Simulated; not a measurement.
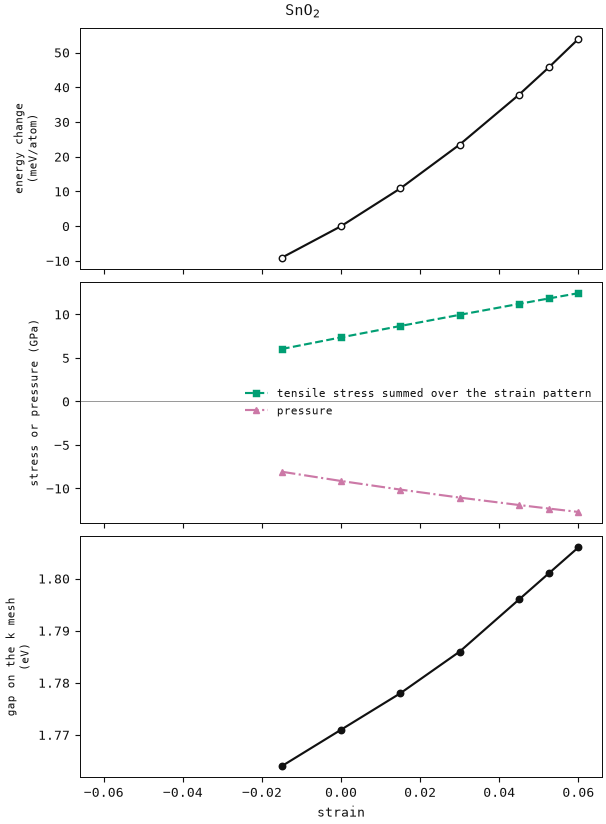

The plot gives the computed energy change, tensile stress summed over the strain pattern, pressure and gap on the k mesh against strain for SnO₂, space group R-3m (No. 166).

Starting cell:
```yaml
crystal:
  lattice:
    - [1.61709, 0.93363, 4.80059]
    - [-1.61709, 0.93363, 4.80059]
    - [0.00000, -1.86726, 4.80059]
  atoms:
    - { symbol: Sn, position: [0.50000, 0.50000, 0.50000] }
    - { symbol: O, position: [0.23717, 0.23717, 0.23717] }
    - { symbol: O, position: [0.76283, 0.76283, 0.76283] }
```

How it was computed, with an electronic-structure code: homogeneous strain of a crystal along one Voigt pattern with engineering shear, fractional coordinates fixed, by plane-wave density functional theory with PAW datasets, free energies less that of the undisturbed cell, pressure positive in compression; scalar-relativistic. Level: LDA, no spin polarisation.

- wave cutoff: 420 eV
- k mesh: 12×12×12
- occupations: Gaussian
- smearing width: 0.05 eV
- k shift: (0, 0, 0) (mesh steps)
- start: as given
- strain pattern: (0, 0, 1, 0, 0, 0) (xx yy zz yz xz xy with engineering shear)

The points at strain −0.0600, −0.0450 and −0.0300 are left out of the plot. What values does the calculation give there?

```csv
strain,energy change (meV/atom),tensile stress summed over the strain pattern (GPa),pressure (GPa),gap on the k mesh (eV)
-0.0600,-25.20,1.8,-4.376,1.759
-0.0450,-21.74,3.3,-5.699,1.758
-0.0300,-16.35,4.7,-6.930,1.760
```

Keep in mind: reference crystal is not relaxed.

Timing: 10 of the runs behind this (LDA single point; inputs of 3 atoms) took 15 to 22 s of wall time each (median 17 s), on one thread of Intel Xeon at 2.5 GHz (Skylake/Cascade Lake). Launch command: `dft run input.yaml --threads 1 --pin off --max-ram 2560MiB --backend cpu --events-out ev --progress --plain --runs-dir out`. The hosts were shared, so the times are rough. The program was a development build.
